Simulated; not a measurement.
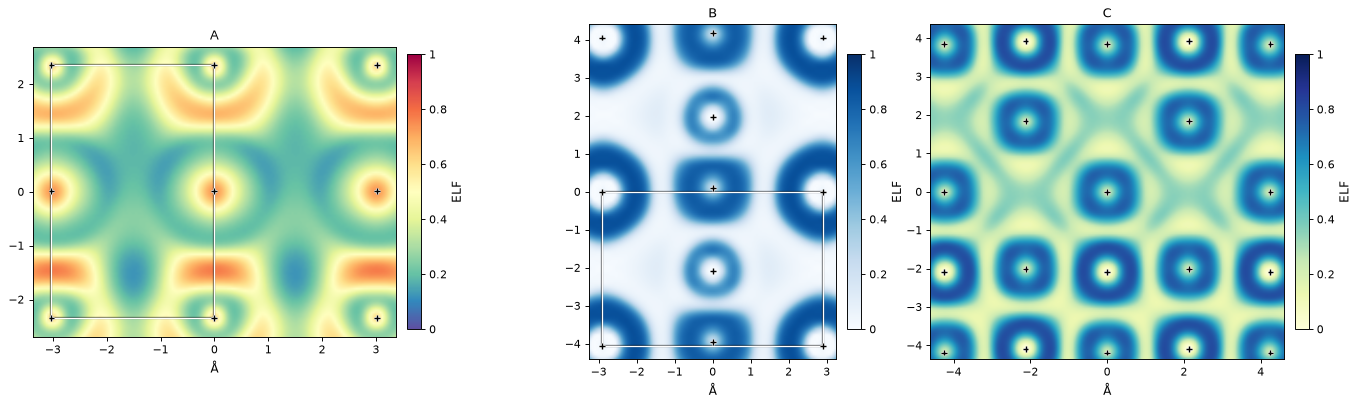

The electron localisation function of 3 systems, each on a plane through atoms (crosses mark nuclei in the plane).

Theory: DFT PBE, scalar-relativistic, plane waves, PAW.

System 1: Mo$_{2}$N, the (010) plane of the conventional cell. Space group I4₁/amd; computed without spin polarisation.

```
Mo N
1.0
     4.25344    0.00000    0.00000
     0.00000    4.25344    0.00000
     0.00000    0.00000    8.02941
Mo N
8 4
Direct
  0.00000 0.00000 0.26068
  0.50000 0.50000 0.76068
  0.50000 0.00000 0.01068
  0.00000 0.50000 0.51068
  0.50000 0.00000 0.48932
  0.00000 0.50000 0.98932
  0.00000 0.00000 0.73932
  0.50000 0.50000 0.23932
  0.00000 0.00000 0.00000
  0.50000 0.50000 0.50000
  0.00000 0.50000 0.25000
  0.50000 0.00000 0.75000
```

System 2: BaTiO$_{3}$, the (100) plane of the conventional cell. Space group Cm; changed on purpose from its base cell (strain +0.0150 x Voigt [1, 0, 0, 0, 0, 0], atoms carried along); computed pressure about −2 GPa in this cell; computed without spin polarisation.

System 3: SiNi, the (010) plane of the conventional cell. Space group Pmmn; computed without spin polarisation.

```xyz
4
Lattice="3.0266 0.0000 0.0000 0.0000 3.2735 0.0000 0.0000 0.0000 4.6978" Properties=species:S:1:pos:R:3 pbc="T T T"
Si    1.5133    1.6367    3.9569
Si    0.0000    0.0000    0.7408
Ni    1.5133    1.6367    1.6171
Ni    0.0000    0.0000    3.0807
```

### Match each panel to its system.

Panel A is system 3, SiNi: the plane holds Si and Ni. Si–Ni (2.34 Å): the ELF peaks at about 0.70 in the valence shell of Si, 0.9 Å from its nucleus, and is about 0.45 at the midpoint. Panel B is system 2, BaTiO$_{3}$: the plane holds Ba, Ti and O. Ti–O (1.87 Å): the ELF peaks at about 0.80 in the valence shell of O, 0.6 Å from its nucleus, and is about 0.25 at the midpoint; no localised pair shows between them. Panel C is system 1, Mo$_{2}$N: the plane holds Mo and N. Mo–N (2.09 Å): the ELF peaks at about 0.80 in the valence shell of N, 0.6 Å from its nucleus, and drops to about 0.20 between the two atoms.

Wall time of the runs: PBE single point (2 runs, 4 to 5 atoms), 14 to 27 s each on one thread of Arm Neoverse V2; PBE cell relaxation (6 atoms), 4.3 min on one thread of Arm Neoverse V1. Launch command: `dft run input.yaml --threads 1 --pin off --max-ram 2560MiB --backend cpu --events-out ev --progress --plain --runs-dir out`. This isn't a like-for-like benchmark. The hosts were shared, so the times are rough. The program was a development build.
